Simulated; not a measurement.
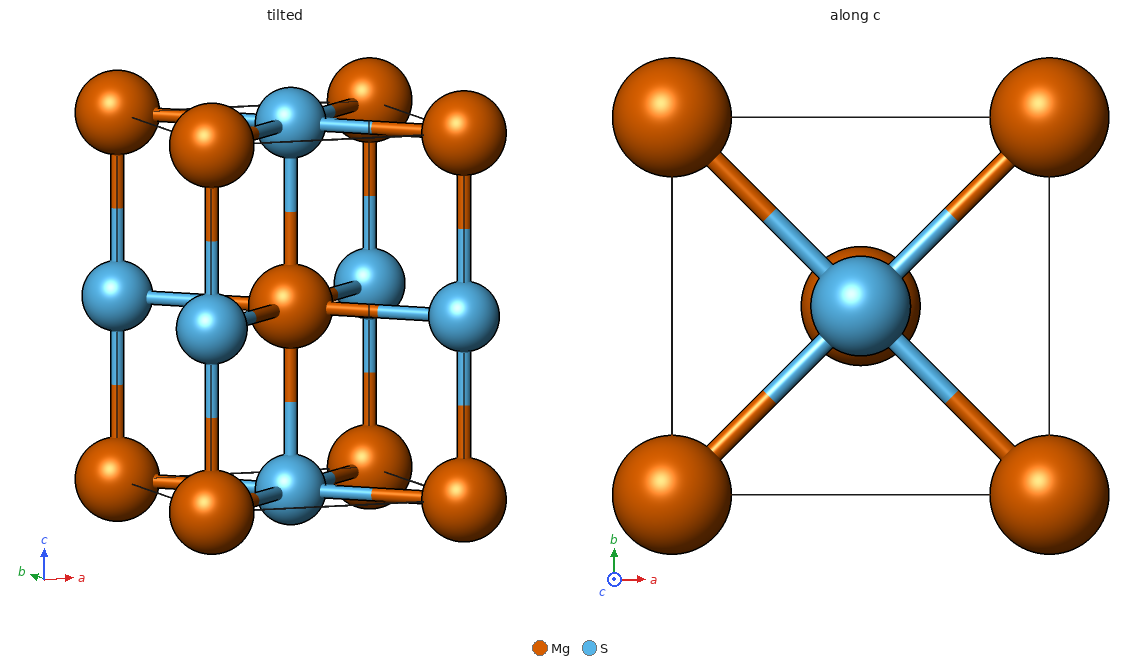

View slightly off an axis and along the c axis, drawn as a ball-and-stick model. The frame is the conventional unit cell; atoms at its boundary are shown with their periodic copies.

MgS, space group I4/mmm (No. 139), a = 3.679 Å, b = 3.679 Å, c = 5.052 Å, α = 90.00°, β = 90.00°, γ = 90.00°. Provenance: a structure as deposited in the Crystallography Open Database. The cell was then strained or its atoms displaced on purpose. It was the input of a calculation with the program.

This one geometry was computed with an electronic-structure code (DFT, plane waves, PAW) at three levels of theory: r2SCAN, HSE06 and PBE. It was relaxed with r2SCAN and then strained.

Which level gives the highest pressure at this volume, and what does that say about its equilibrium volume?

Highest: PBE (3.8 GPa), which points to the largest equilibrium volume. Lowest, with the smallest volume: r2SCAN (2.7 GPa) and HSE06 (2.2 GPa). Levels within 0.5 GPa of each other can't be told apart.

How does the band gap change with the level of theory?

PBE: a gap of 2.71 eV, indirect; r2SCAN: a gap of 3.38 eV, indirect; HSE06: a gap of 3.72 eV, indirect.

Collect the results in a table.

| level | cutoff (eV) | k-mesh of the run's cell | gap (eV) | pressure (GPa) |
| --- | --- | --- | --- | --- |
| r2SCAN | 500 | 8×8×8 | 3.38 | 2.7 |
| HSE06 | 420 | 6×6×6 | 3.72 | 2.2 |
| PBE | 420 | 8×8×8 | 2.71 | 3.8 |

Gaps are taken on the k-mesh or band path of each run.

Wall-clock times with 2 atoms in the input: PBE single point, 0.31 s; r2SCAN single point, 0.57 s; HSE06 single point, 7.1 s. They ran on 4 threads of AMD EPYC 9R45 (Zen 5). Launch command: `dft run input.yaml --threads 4 --pin off --max-ram 5529MiB --backend cpu --events-out ev --progress --plain --runs-dir out`. The times give a sense of scale, and aren't a controlled comparison. The hosts were shared, so the times are rough. The program was a development build.
